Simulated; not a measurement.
This input was run:

```
crystal:
  lattice:
    - [4.1788797097, 0.0, 0.0]
    - [0.0, 4.1788797097, 0.0]
    - [0.0, 0.0, 4.1788797097]
  atoms:
    - { symbol: Ti, position: [0.5, 0.5, 0.0] }
    - { symbol: Ti, position: [0.5, 0.0, 0.5] }
    - { symbol: Ti, position: [0.0, 0.5, 0.5] }
    - { symbol: Al, position: [0.0, 0.0, 0.0] }
    - { symbol: C, position: [0.5, 0.5, 0.5] }
basis:
  ecutwfc: 420
kpoints:
  mp_grid: { grid: [8, 8, 8] }
  band_path:
    path:
      - [[0.0, 0.0, 0.0], [0.0, 0.5, 0.0], [0.5, 0.5, 0.0], [0.0, 0.0, 0.0], [0.5, 0.5, 0.5], [0.0, 0.5, 0.0]]
      - [[0.5, 0.5, 0.5], [0.5, 0.5, 0.0]]
    npoints: 14
hamiltonian:
  xc: pbe
scf:
  occupations: { method: gaussian, width: 0.1 }
  n_extra_bands: 12
output:
  forces: true
  stress: true
  eigenvalues: true
  populations: true
  dos: { projected: true, de: 0.02, nscf_kmesh: { grid: [12, 12, 12] } }
  bader: true
  write_density: true
  write_potential: true
  elf: true
  volumetric_format: npy
```

Command:
```bash
dft run input.yaml --threads 1 --pin off --max-ram 2560MiB --backend cpu --events-out ev --progress --plain --runs-dir out
```

What will the band structure and density of states look like? The path is Γ–X–M–Γ–R–X|R–M.

A metal: 2 bands cross the Fermi level along this path. At Γ the nearest levels lie 1.50 eV below and 1.36 eV above the Fermi level. The density of states at the Fermi level is about 3.1 per eV and cell (mean within 0.25 eV), or 0.63 per atom. By projected weight, the states within 0.3 eV of the Fermi level are Ti 3d almost alone.

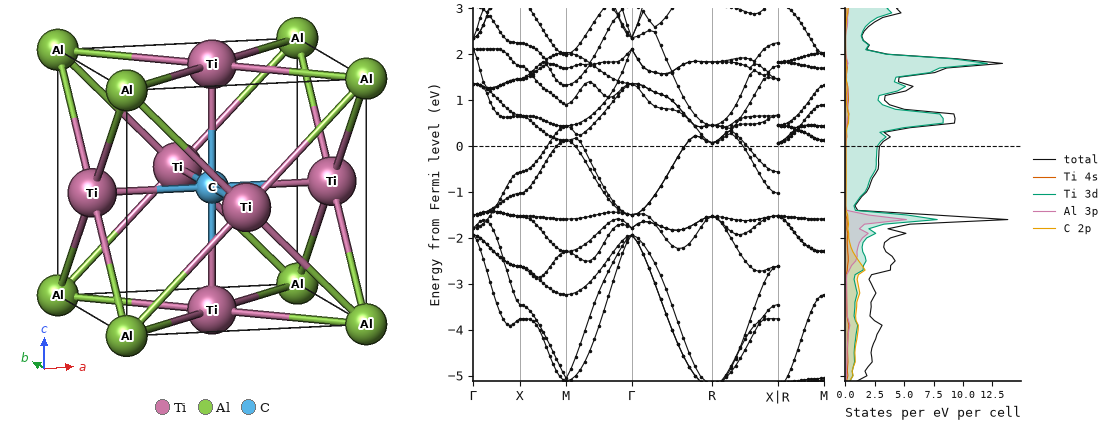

Band structure and density of states, beside the structure. Energies are counted from the Fermi level. The partial curves are projected on Löwdin-orthogonalised atomic shells.

Timing: a run of the PBE single point behind this (5 atoms in its input) needed 35 s on one thread of Intel Xeon 6975P-C (Granite Rapids), with a peak memory of 0.45 GiB. The host was shared, and the program was a development build.
